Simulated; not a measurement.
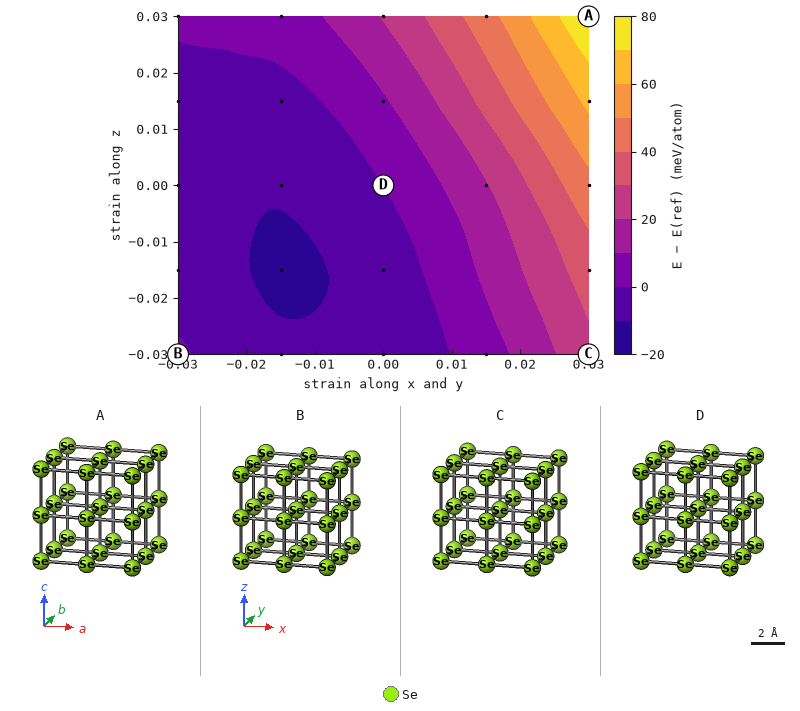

A scan of a crystal of Se (Pm-3m): the cell is strained equally along x and y and separately along z, with the atoms kept at their fractional coordinates. x, y and z are the Cartesian axes of the input. The map is interpolated between the computed points (dots). The lettered frames are marked on it. The picture is a ball-and-stick view of the cell of the calculation, repeated 2 × 2 × 2 with one cell outlined, seen slightly off an axis.

The calculation used DFT LDA, scalar-relativistic, plane waves, PAW. (plane-wave cutoff 420 eV; k-point mesh 16 × 16 × 16; occupations gaussian; smearing width 0.15 eV; no spin polarisation). Energies (free energies at the smearing named) are counted from the cell as listed in its source, which wasn't relaxed.

Where is the lowest point of the map, and what else does it tell?

In pairs of (strain along x and y; strain along z): the lowest computed point lies at (−0.015, −0.015) (−11.1 meV/atom), the highest at (0.030, 0.030) (79.7 meV/atom). The valley is tilted: raising the in-plane strain is made harder by raising the strain along z. Over the ranges scanned the energy rises more along the first axis, the in-plane strain. The pressure runs from −8.5 GPa at (0.030, 0.030) to 4.4 GPa at (−0.030, −0.030). The frames lie at A (0.030, 0.030): 79.7 meV/atom, B (−0.030, −0.030): 1.4 meV/atom, C (0.030, −0.030): 26.8 meV/atom, D (0.000, 0.000): 0.0 meV/atom.

The computed points:

Rows: strain along x and y; columns: strain along z; values in meV/atom; a dash marks a point that wasn't computed.

|  | −0.030 | −0.015 | 0.000 | 0.015 | 0.030 |
| --- | --- | --- | --- | --- | --- |
| −0.030 | 1.4 | −4.4 | −6.0 | −3.7 | 1.4 |
| −0.015 | −8.7 | −11.1 | −9.0 | −3.4 | 5.2 |
| 0.000 | −6.7 | −5.4 | 0.0 | 8.9 | 20.6 |
| 0.015 | 5.4 | – | 19.3 | – | 46.0 |
| 0.030 | 26.8 | 34.7 | 46.9 | 62.1 | 79.7 |

Run times: 20 of the runs behind this (LDA single point) took 2.3 to 7.3 s of wall time each (median 5.5 s), on one thread (processor not recorded). The program was a development build.
